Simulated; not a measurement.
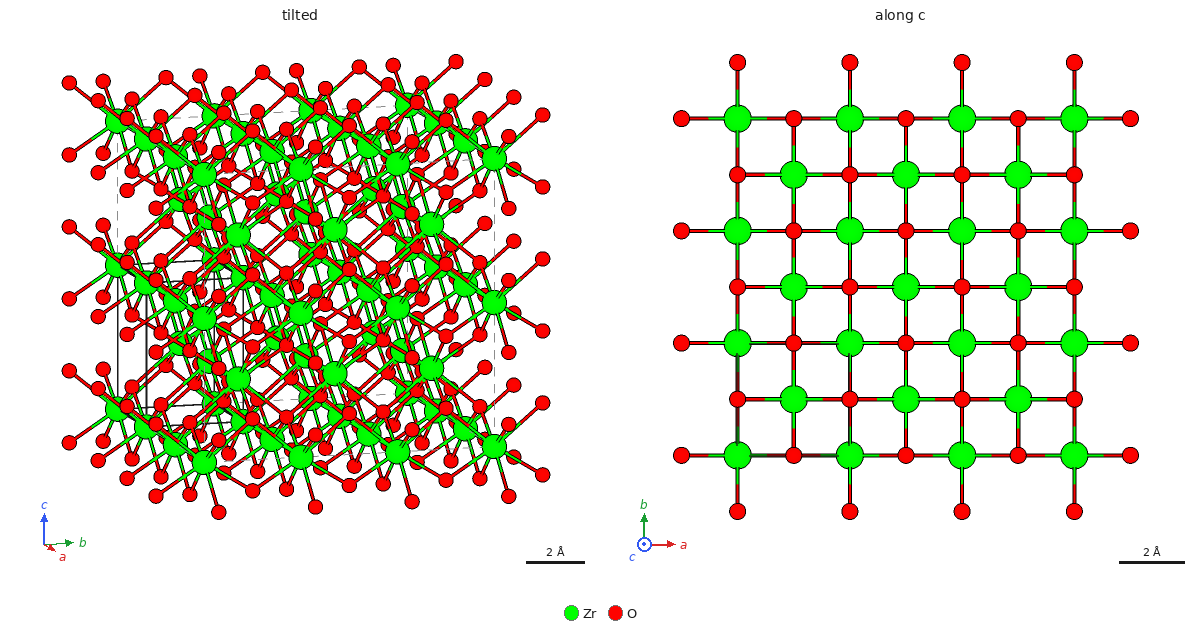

The image is a ball-and-stick drawing of a crystal, viewed slightly off an axis and along the c axis. Solid lines give the conventional unit cell, repeated here 3×3×2 times. A few atoms beyond the faces are included.

ZrO$_{2}$, space group P4_2/nmc (No. 137), a = 3.49 Å, b = 3.49 Å, c = 5.07 Å, α = 90.00°, β = 90.00°, γ = 90.00°.

Setup: DFT, r2SCAN, plane waves, PAW; 500 eV cutoff, Brillouin-zone sampling on a 6×6×4 mesh, no spin polarisation.

Question: Is the electronic structure metallic or gapped?

Answer: An insulator at this level, with a gap of 4.64 eV, indirect; the smallest direct gap is 4.87 eV.

Question: What value of the electronic dielectric constant results?

Answer: ε∞ averages 5.1.

The structure was taken from a structure listed in the Materials Project. The cell was then strained or its atoms displaced on purpose. It went into a calculation with the program.

The run behind this (6 atoms in its input) needed 18 s of wall time on one NVIDIA H100 GPU, with 2 threads of AMD EPYC 7R13 (Zen 3). The host was shared, and the program was a development build.
